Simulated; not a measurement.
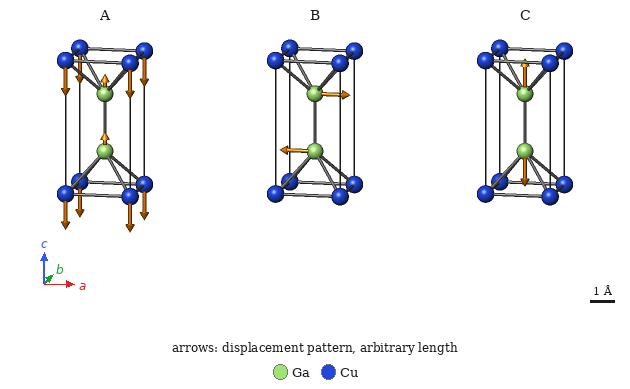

Three optical modes of solid Ga2Cu at 0.98 times its rest volume at the zone centre, in no order (one member of each degenerate set). Displacements are drawn as orange arrows; their common scale and sign are arbitrary. A ball-and-stick model of the cell of the calculation, seen slightly off an axis.

The calculation used DFT PBEsol, scalar-relativistic, plane waves, PAW. Set-up: plane-wave cutoff 420 eV; k-point mesh 16 × 16 × 8; occupations fermi dirac; smearing width 0.15 eV; no spin polarisation.

The frequencies depend somewhat on the k-mesh and the smearing.

Rank the modes by frequency, softest first.

Answer. B (74 cm⁻¹), A (199 cm⁻¹), C (247 cm⁻¹). B, E_g: The Cu atoms stay at rest; all motion is along a; atoms of one kind move against one another, with no net shift of their sublattice. A, A₂u: The Cu sublattice moves against the Ga sublattice, along c; the kinetic energy is shared as Cu 69 %, Ga 31 %. C, A₁g: The Cu atoms stay at rest; all motion is along c; atoms of one kind move against one another, with no net shift of their sublattice. The crystal is metallic in this run.

The PBEsol phonon run behind this took 3.2 min of wall time on one thread of Arm Neoverse V2, with a peak memory of 1.9 GiB. Launch command: `dft run input.yaml --threads 1 --pin off --max-ram 3072MiB --backend cpu --events-out ev --progress --plain --runs-dir out`. The host was shared with other jobs. The program was a development build.
